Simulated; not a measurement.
# Run report: ZnSe, geometry relaxation

ZnSe (F-43m, 2 atoms in the cell), computed with DFT PBEsol, scalar-relativistic, plane waves, PAW, no spin polarisation.

The structure derives from an entry of the Crystallography Open Database. Figures and captions count atoms from 1; the log counts them from 0 in places.

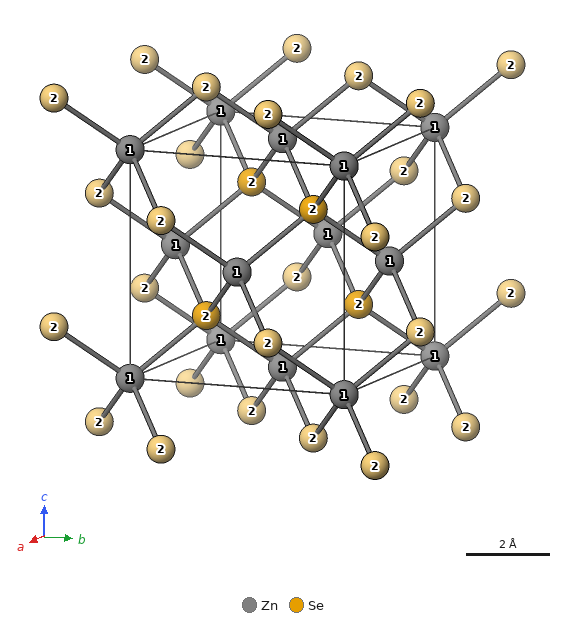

The input geometry (ball-and-stick view of the cell 4 times as large as that of the calculation, set on its symmetry axes, seen slightly off an axis; neighbours outside the cell are drawn fainter; atoms are numbered from 1 in the order of the input).

### The input
```yaml
crystal:
  lattice:
    - [0.0, 2.8338, 2.8338]
    - [2.8338, 0.0, 2.8338]
    - [2.8338, 2.8338, 0.0]
  atoms:
    - { symbol: Zn, position: [0.0, 0.0, 0.0] }
    - { symbol: Se, position: [0.25, 0.25, 0.25] }
basis:
  ecutwfc: 420
kpoints:
  mp_grid: { grid: [8, 8, 8] }
hamiltonian:
  xc: pbesol
scf:
  occupations: { method: gaussian, width: 0.02 }
output:
  forces: true
  stress: true
  eigenvalues: true
  write_density: true
  write_potential: true
  elf: true
  volumetric_format: npy
relax:
  adjacent_minimum: "off"
  f_tol: 0.005
  max_steps: 80
  cell: { stress_tol: 0.05 }
```

Machine: 1 thread of Arm Neoverse V2, 24 GiB of memory available, shared host.

Run as:
```bash
dft run input.yaml --threads 1 --pin off --max-ram 2560MiB --backend cpu --events-out ev --progress --plain --runs-dir out
```

### Output
```
Engine: dft, aarch64-unknown-linux-gnu
Pseudopotentials: kind: paw
Pseudopotential: Zn, paw, valence charge 12, recommended cutoff 420 eV (normal), Zn.paw
Pseudopotential: Se, paw, valence charge 16, recommended cutoff 420 eV (normal), Se.paw
Functional definition: PBEsol
  exchange = pbesol_x
  correlation = pbesol_c
Crystal: 2 atoms, lattice volume = 45.513 Å³
Basis set: ecut = 420 eV, 893 PW (Γ), exchange–correlation on 54×54×54 points (8 copies of the dense FFT grid, shifted against one another)
Bands: 18, of which v1, the nominal top of the filled ones, is band 14 counted from 1 (13 counted from 0)
Symmetry: 24 space group operations
Space group: F-43m (ITA 216), of the structure as read, at distance tolerance 3.6e-5 Å
k-points: 29 of 512 (time reversal used)
Non-local potential: Zn, projectors of the file, l = 0: 2, l = 1: 2, l = 2: 3, l = 3: 1
Non-local potential: Se, projectors of the file, l = 0: 2, l = 1: 2, l = 2: 3, l = 3: 1
PAW form: soft (Blöchl's): semilocal exchange-correlation on the pseudo side does not see the compensation charge
PAW frozen core: Zn, regenerated for the run's functional, and the local potential with it (the file was generated under x = pbe(κ = 0.804, μ = 0.2195149727645171), c = pbe(β = 0.06672455060314922))
PAW frozen core: Se, regenerated for the run's functional, and the local potential with it (the file was generated under x = pbe(κ = 0.804, μ = 0.2195149727645171), c = pbe(β = 0.06672455060314922))
PAW one-centre angular grid: Zn, 590 points (default); XC on 64 Gauss nodes
PAW one-centre angular grid: Se, 590 points (default); XC on 64 Gauss nodes
Initial density: superposition of atomic densities (neutral atoms: chi_scale 0, normalization atom), corrected by the library's trained network
Initial wavefunctions: pseudopotential atomic-orbital guess
Functional: x = pbesol(κ = 0.804, μ = 0.12345679012345678), c = pbesol(β = 0.046)
SCF iter   1: F=—  HF=-8706.454012 eV  |F-HF|=—  |Δ(HF+E_count)|=         —  Δρ=3.87e-3  dr2=6.81e-3  ethr=1.77e-3  ⟨swp⟩=6.0  Hψ=2679  notcnv=0
preconditioner: auto → none  [insulator: Δε(μ)=1.137 eV  Ē_g=11.813 eV  σ=0.020 eV  W_gap=1.00  n_scr=14 (ndim 8)  ℏωp=23.4 eV  f_vac=0.121  D(μ)=0.00/eV (n_scr^D=0)  ε∞_Penn≈4.9]
SCF iter   2: F=—  HF=-8706.451629 eV  |F-HF|=—  |Δ(HF+E_count)|=   2.38e-3  Δρ=9.70e-4  dr2=2.61e-4  ethr=2.43e-5  ⟨swp⟩=2.0  Hψ=1121  notcnv=0
SCF iter   3: F=—  HF=-8706.451592 eV  |F-HF|=—  |Δ(HF+E_count)|=   3.65e-5  Δρ=7.85e-4  dr2=1.61e-4  ethr=9.32e-7  ⟨swp⟩=2.0  Hψ=843  notcnv=0
SCF iter   4: F=—  HF=-8706.451574 eV  |F-HF|=—  |Δ(HF+E_count)|=   1.85e-5  Δρ=2.44e-4  dr2=1.77e-5  ethr=5.75e-7  ⟨swp⟩=2.0  Hψ=711  notcnv=0
SCF iter   5: F=—  HF=-8706.451579 eV  |F-HF|=—  |Δ(HF+E_count)|=   5.59e-6  Δρ=5.44e-5  dr2=8.18e-7  ethr=6.33e-8  ⟨swp⟩=2.0  Hψ=611  notcnv=0
SCF iter   6: F=-8706.451580 eV  HF=-8706.451580 eV  |F-HF|=1.97e-8  |Δ(HF+E_count)|=   6.90e-7  Δρ=7.41e-6  dr2=1.69e-8  ethr=3.57e-10  ⟨swp⟩=9.0  Hψ=3970  notcnv=0
SCF 1 converged in 6 iterations: F = -8706.451580 eV  dr2 = 1.69e-8
  greatest PAW one-centre occupation: 1.000 electrons in one spin orbital (limit 2), on the Se atom at site 1 (counted from 0), in its partial waves of l = 2
relax step   1: F+E_penalty+E_count = -8706.45158012 eV  Δ(F+E_penalty+E_count) = +0.000e0 eV  max|allowed force component| = 1.365e-16 eV/Å  Δτ_max = 0.0000 Å  P = -1.133 GPa  Ω = 45.513 Å³  (6 SCF iters, dr2 threshold 1.00e-7 eV, accepted)
Crystal: 2 atoms, lattice volume = 44.896 Å³
Initial density: handed on by an earlier stage of this run
Initial wavefunctions: those handed on with the density
iter 1 solved again at ethr=4.19e-7 eV; its pass at ethr=3.10e-3 eV (dr2=1.17e-4 eV) is discarded
SCF iter   1: F=—  HF=-8706.454554 eV  |F-HF|=—  |Δ(HF+E_count)|=         —  Δρ=4.52e-4  dr2=1.00e-4  ethr=4.19e-7  ⟨swp⟩=3.0  Hψ=3149  notcnv=0
preconditioner: auto → none  [insulator: Δε(μ)=1.219 eV  Ē_g=11.918 eV  σ=0.020 eV  W_gap=1.00  n_scr=14 (ndim 8)  ℏωp=23.5 eV  f_vac=0.103  D(μ)=0.00/eV (n_scr^D=0)  ε∞_Penn≈4.9]
SCF iter   2: F=—  HF=-8706.454533 eV  |F-HF|=—  |Δ(HF+E_count)|=   2.08e-5  Δρ=2.82e-4  dr2=2.07e-5  ethr=3.57e-7  ⟨swp⟩=2.4  Hψ=712  notcnv=0
SCF iter   3: F=—  HF=-8706.454537 eV  |F-HF|=—  |Δ(HF+E_count)|=   3.53e-6  Δρ=1.45e-4  dr2=8.18e-6  ethr=7.39e-8  ⟨swp⟩=2.0  Hψ=754  notcnv=0
SCF iter   4: F=—  HF=-8706.454532 eV  |F-HF|=—  |Δ(HF+E_count)|=   4.49e-6  Δρ=3.46e-5  dr2=2.88e-7  ethr=2.92e-8  ⟨swp⟩=2.0  Hψ=754  notcnv=0
SCF iter   5: F=-8706.454532 eV  HF=-8706.454532 eV  |F-HF|=4.27e-9  |Δ(HF+E_count)|=   1.97e-8  Δρ=5.04e-6  dr2=1.19e-8  ethr=7.14e-10  ⟨swp⟩=8.9  Hψ=3675  notcnv=0
SCF 2 converged in 5 iterations: F = -8706.454532 eV  dr2 = 1.19e-8
relax step   2: F+E_penalty+E_count = -8706.45453236 eV  Δ(F+E_penalty+E_count) = -2.952e-3 eV  max|allowed force component| = 3.354e-17 eV/Å  Δτ_max = 0.0000 Å  P = -0.288 GPa  Ω = 44.896 Å³  energy of the carried Pulay correction = +1.934e-4 eV  (5 SCF iters, dr2 threshold 2.00e-7 eV, accepted)
Crystal: 2 atoms, lattice volume = 44.690 Å³
iter 1 solved again at ethr=4.99e-8 eV; its pass at ethr=3.10e-3 eV (dr2=1.40e-5 eV) is discarded
SCF iter   1: F=—  HF=-8706.454783 eV  |F-HF|=—  |Δ(HF+E_count)|=         —  Δρ=1.55e-4  dr2=1.13e-5  ethr=4.99e-8  ⟨swp⟩=2.8  Hψ=3000  notcnv=0
preconditioner: auto → none  [insulator: Δε(μ)=1.239 eV  Ē_g=11.938 eV  σ=0.020 eV  W_gap=1.00  n_scr=14 (ndim 8)  ℏωp=23.6 eV  f_vac=0.103  D(μ)=0.00/eV (n_scr^D=0)  ε∞_Penn≈4.9]
SCF iter   2: F=—  HF=-8706.454778 eV  |F-HF|=—  |Δ(HF+E_count)|=   4.87e-6  Δρ=9.51e-5  dr2=2.40e-6  ethr=4.02e-8  ⟨swp⟩=2.7  Hψ=773  notcnv=0
SCF iter   3: F=—  HF=-8706.454778 eV  |F-HF|=—  |Δ(HF+E_count)|=   6.63e-7  Δρ=5.68e-5  dr2=1.16e-6  ethr=8.56e-9  ⟨swp⟩=2.0  Hψ=754  notcnv=0
SCF iter   4: F=-8706.454778 eV  HF=-8706.454778 eV  |F-HF|=8.62e-9  |Δ(HF+E_count)|=   6.49e-7  Δρ=1.14e-5  dr2=3.28e-8  ethr=7.14e-10  ⟨swp⟩=6.0  Hψ=3343  notcnv=0
SCF 3 converged in 4 iterations: F = -8706.454778 eV  dr2 = 3.28e-8
relax step   3: F+E_penalty+E_count = -8706.45477775 eV  Δ(F+E_penalty+E_count) = -2.454e-4 eV  max|allowed force component| = 2.429e-17 eV/Å  Δτ_max = 0.0000 Å  P = +0.010 GPa  Ω = 44.690 Å³  energy of the carried Pulay correction = +2.586e-4 eV  (4 SCF iters, dr2 threshold 2.00e-7 eV, accepted)
Initial wavefunctions: pseudopotential atomic-orbital guess (no wavefunctions were taken with the density)
iter 1 solved again at ethr=7.20e-8 eV; its pass at ethr=3.10e-3 eV (dr2=2.01e-5 eV) is discarded
SCF iter   1: F=—  HF=-8706.454492 eV  |F-HF|=—  |Δ(HF+E_count)|=         —  Δρ=3.39e-5  dr2=1.87e-7  ethr=7.20e-8  ⟨swp⟩=2.9  Hψ=3986  notcnv=0
preconditioner: auto → none  [insulator: Δε(μ)=1.239 eV  Ē_g=11.937 eV  σ=0.020 eV  W_gap=1.00  n_scr=14 (ndim 8)  ℏωp=23.6 eV  f_vac=0.103  D(μ)=0.00/eV (n_scr^D=0)  ε∞_Penn≈4.9]
SCF iter   2: F=—  HF=-8706.454489 eV  |F-HF|=—  |Δ(HF+E_count)|=   3.42e-6  Δρ=3.39e-5  dr2=2.33e-7  ethr=6.68e-10  ⟨swp⟩=2.1  Hψ=910  notcnv=0
SCF iter   3: F=—  HF=-8706.454489 eV  |F-HF|=—  |Δ(HF+E_count)|=   8.63e-8  Δρ=2.09e-5  dr2=1.31e-7  ethr=6.68e-10  ⟨swp⟩=2.0  Hψ=755  notcnv=0
SCF iter   4: F=—  HF=-8706.454489 eV  |F-HF|=—  |Δ(HF+E_count)|=   8.67e-8  Δρ=2.29e-6  dr2=1.22e-9  ethr=4.67e-10  ⟨swp⟩=2.0  Hψ=754  notcnv=0
SCF iter   5: F=—  HF=-8706.454489 eV  |F-HF|=—  |Δ(HF+E_count)|=  8.73e-11  Δρ=6.09e-7  dr2=9.49e-11  ethr=4.36e-12  ⟨swp⟩=2.0  Hψ=754  notcnv=0
SCF iter   6: F=-8706.454489 eV  HF=-8706.454489 eV  |F-HF|=3.64e-12  |Δ(HF+E_count)|=  2.73e-11  Δρ=6.07e-8  dr2=6.86e-13  ethr=1.00e-12  ⟨swp⟩=5.4  Hψ=2286  notcnv=0
SCF 4 converged in 6 iterations: F = -8706.454489 eV  dr2 = 6.86e-13
relax step   4: F+E_penalty+E_count = -8706.45448867 eV  Δ(F+E_penalty+E_count) = +2.891e-4 eV  max|allowed force component| = 3.007e-17 eV/Å  Δτ_max = 0.0000 Å  P = +0.010 GPa  Ω = 44.690 Å³  stress off target by 9.82e-3 GPa  SCF on the basis re-selected at this cell (its energy is not comparable with the rows above)  (6 SCF iters)
```

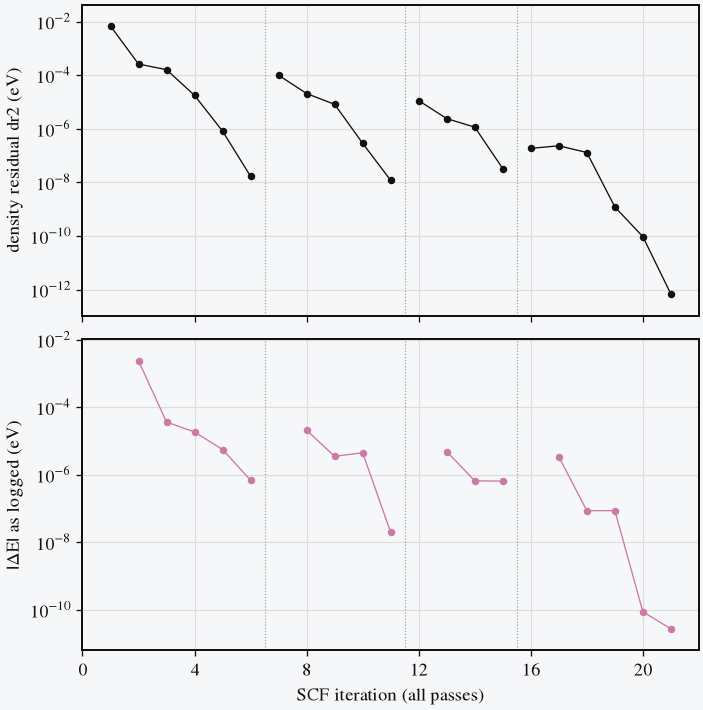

Convergence of the self-consistent field: density residual dr2 and size of the energy change against the SCF iteration. The dotted lines part the SCF passes of the relaxation: geometry steps, rejected trials and re-solves on a re-selected basis. The passes take 6, 5, 4 and 6 iterations.

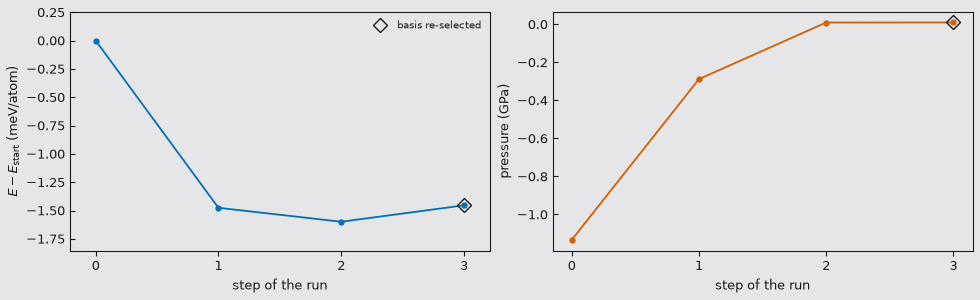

Progress of the relaxation, step by step (the first geometry is step 0 here and step 1 in the log).

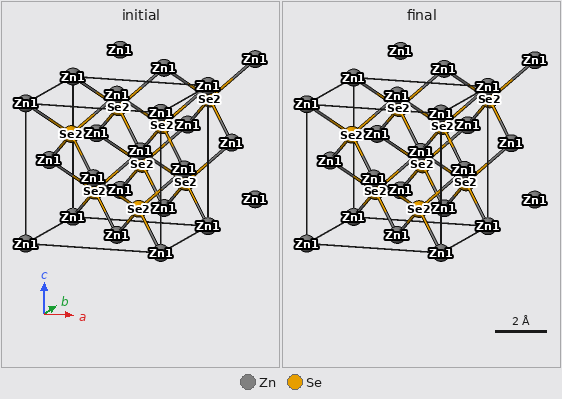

Before (left) and after (right) the relaxation, at one scale (ball-and-stick view of the cell 4 times as large as that of the calculation, set on its symmetry axes, repeated 1 × 2 × 1, seen slightly off an axis). The energy falls by 1.6 meV per atom in 2 geometry steps. All forces vanish by symmetry, so only the cell relaxes. Pressure: −1.13 GPa at the start and 0.01 GPa at the end. The atoms keep their places relative to the cell (all moves are under 0.005 Å). Cell: a = b = c 5.668 → 5.633 Å (−0.6 %). Volume −1.8 %. Among the contacts that change: Zn1–Se2 2.454 → 2.439 Å. The space group stays F-43m (No. 216). A last SCF at the same geometry on a re-selected plane-wave basis shifts the energy by +0.1 meV per atom. (Atoms are counted from 1 in the order of the input.)

```
basis re-selected at this cell: Δ(F+E_penalty+E_count) = +2.891e-4 eV, ΔP = +0.000 GPa vs the last step (what re-selecting the basis moved, of the pressure what is left beyond the Pulay correction that the steps carried, after the strain that the cell walked since its last selection, with what the two solves' SCF thresholds leave and, on support functions, any second-order correction that the steps lacked; it is no measure of the basis error at this ecutwfc). This SCF's stress stands 9.82e-3 GPa from its target on what of the cell is left free (relax.cell.stress_tol is 5.00e-2 GPa) and its largest allowed force component is 3.01e-17 eV/Å (relax.f_tol is 5.00e-3 eV/Å): within both
SCF converged after 6 iterations
Free energy (F): -8706.454489 eV
Harris-Foulkes:  -8706.454489 eV  (|F-HF|=3.64e-12)
Internal energy: -8706.454489 eV  (E = F + TS)
E sigma→0 (E₀):  -8706.454489 eV
Fermi energy:    7.519517 eV
--- Per-component energies (eV) ---
  E_band       = -380.514075
  E_kinetic    = 250.423080
  E_local      = -4367.141102  (includes V_loc(G=0)·N_el)
  E_nonlocal   = 22.591179
  E_hartree    = 2021.326262
  E_xc         = -239.173458
  E_vxc        = -150.838595  (∫ρ·V_xc dr)
  E_paw        = -3658.726875  (= ΣΔE_a)
  E_vpaw       = -178.200247  (= ΣTr[D̂ρ^β])
  E_aug_tail   = -0.000929  (compensation charges beyond the density's cutoff)
  E_ewald      = -2737.558452
  E_core_change = 1.805805  (= ΣΔE_core)
  E_smearing   = -0.000000  (= −TS)
  E_closure    = -0.000000  (closes the sum)
  Σ components = -8706.454489   (vs F -8706.454489, Δ=0.00e0)
--- Forces (eV/Å), atoms counted from 1 ---
  atom   1  Zn     0.00000000     0.00000000    -0.00000000
  atom   2  Se    -0.00000000     0.00000000     0.00000000
  max |Σ_I F_I| component: 5.09e-17 eV/Å
--- Stress (GPa, compression-positive) ---
        0.009819      -0.000000      -0.000000
       -0.000000       0.009819       0.000000
       -0.000000       0.000000       0.009819
  P = ⅓ Tr σ = 0.0098 GPa (0.098 kbar)
--- Band table (eV; the first three rows and the last of 29) ---
  k-point 0: bands = ["-40.0499", "-40.0499", "-40.0499", "-40.0451", "-40.0451", "-6.5078", "0.2757", "0.2757", "0.2757", "0.6643", "0.6643", "6.8997", "6.8997", "6.8997", "8.1390", "12.6387", "12.6387", "12.6387"]
  k-point 1: bands = ["-40.0499", "-40.0499", "-40.0499", "-40.0451", "-40.0451", "-6.4027", "0.2804", "0.2923", "0.2923", "0.6627", "0.6627", "5.5399", "6.7408", "6.7408", "9.1476", "12.5735", "12.9002", "12.9002"]
  k-point 2: bands = ["-40.0499", "-40.0498", "-40.0498", "-40.0450", "-40.0450", "-6.1292", "0.3287", "0.3287", "0.3310", "0.6641", "0.6641", "3.7713", "6.4030", "6.4030", "9.6011", "13.2829", "13.2829", "13.4103"]
  k-point 28: bands = ["-40.0498", "-40.0497", "-40.0495", "-40.0451", "-40.0449", "-5.3926", "0.3915", "0.4931", "0.6259", "0.6326", "0.9796", "2.0942", "4.0287", "4.1119", "12.2616", "12.5033", "13.8085", "14.4834"]
--- Relaxed structure (3 steps of the walk, 3 accepted, 1 SCFs on fresh bases) ---
  F+E_penalty+E_count = -8706.45448867 eV   max|allowed force component| = 3.007e-17 eV/Å   (the final SCF, on the basis selected at the relaxed cell)
  cell:  # Å, volume = 44.6895 Å³
    - [-1.4521810293752434e-33, 2.8166002553079434, 2.8166002553079434]
    - [2.8166002553079434, 2.2164868343095814e-33, 2.8166002553079434]
    - [2.8166002553079434, 2.8166002553079434, 4.076297626316472e-33]
  atoms:
    - { symbol: Zn, position: [-6.0883345396531104e-34, 6.65469124101619e-34, 6.824598251425115e-34] }
    - { symbol: Se, position: [0.25, 0.25, 0.25] }
```

### Trajectory as extended XYZ (Å, eV, eV/Å), 4 frames, from step=1 to step=4
```
2
Lattice="0.0000 2.8338 2.8338 2.8338 0.0000 2.8338 2.8338 2.8338 0.0000" Properties=species:S:1:pos:R:3:forces:R:3 step=1 energy=-8706.45158 pressure_GPa=-1.13
Zn    0.0000    0.0000    0.0000    0.0000   0.0000   0.0000
Se    1.4169    1.4169    1.4169    0.0000   0.0000   0.0000
2
Lattice="0.0000 2.8209 2.8209 2.8209 0.0000 2.8209 2.8209 2.8209 0.0000" Properties=species:S:1:pos:R:3:forces:R:3 step=2 energy=-8706.45453 pressure_GPa=-0.29
Zn    0.0000    0.0000    0.0000    0.0000   0.0000   0.0000
Se    1.4105    1.4105    1.4105    0.0000   0.0000   0.0000
2
Lattice="0.0000 2.8166 2.8166 2.8166 0.0000 2.8166 2.8166 2.8166 0.0000" Properties=species:S:1:pos:R:3:forces:R:3 step=3 energy=-8706.45478 pressure_GPa=0.01
Zn    0.0000    0.0000    0.0000    0.0000   0.0000   0.0000
Se    1.4083    1.4083    1.4083    0.0000   0.0000   0.0000
2
Lattice="0.0000 2.8166 2.8166 2.8166 0.0000 2.8166 2.8166 2.8166 0.0000" Properties=species:S:1:pos:R:3:forces:R:3 step=4 energy=-8706.45449 pressure_GPa=0.01
Zn    0.0000    0.0000    0.0000    0.0000   0.0000   0.0000
Se    1.4083    1.4083    1.4083    0.0000   0.0000   0.0000
```

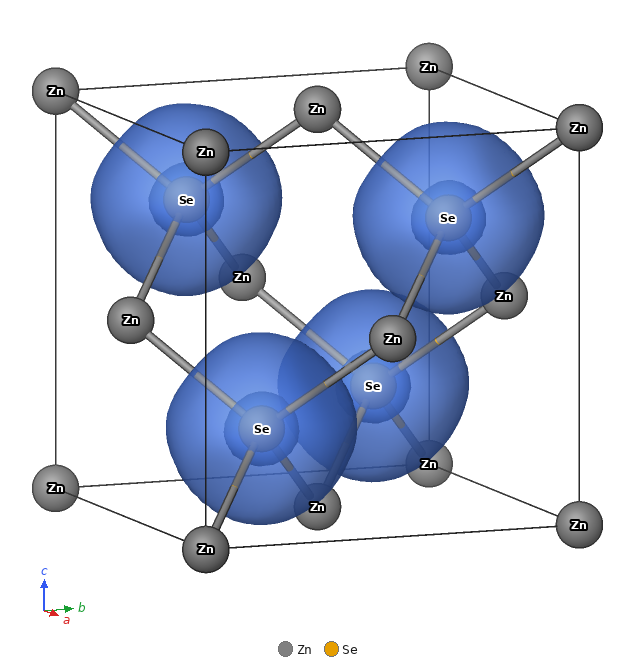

Isosurface of the electron localisation function at 0.6 (blue), seen slightly off an axis. Core shells and regions of very low density are left out. Sticks mark near contacts. The outline is the cell set on symmetry axes. Profiles from the grid: Zn–Se (2.44 Å): the ELF is about 0.60 at the midpoint. Core electrons are frozen (PAW), so the fields are smoothed inside the atomic spheres.

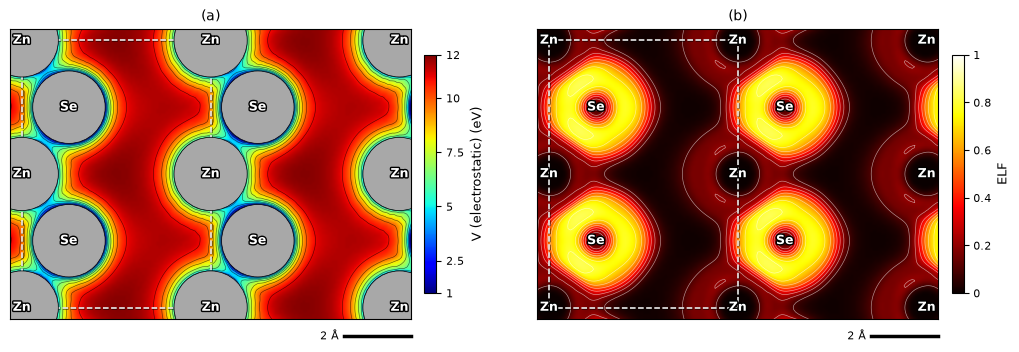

(a) electrostatic potential energy of an electron; (b) electron localisation function on the (110) plane of the conventional cell. Grey discs, where drawn, cover atomic cores. Zn–Se (2.44 Å): the ELF is about 0.60 at the midpoint. Outside the cores the potential energy rises away from the atoms and is highest about 2.4 Å from the nearest atoms; outside the discs it spans about 10 eV, and its zero is arbitrary.

### Summary

```tsv
quantity	value
outcome	converged
space group (tolerance 0.01 Å)	F-43m (216)
electrons treated	28
free energy	−8706.4545 eV
Fermi energy	7.520 eV
gap on the k-point mesh	1.24 eV
pressure	0.01 GPa
final volume	44.69 Å³
largest force (length of the vector) at the end	under 0.001 eV/Å
final cell	a = 3.983 Å, b = 3.983 Å, c = 3.983 Å, α = 60.00°, β = 60.00°, γ = 60.00°
wall time	10 s
peak memory	0.32 GiB
```
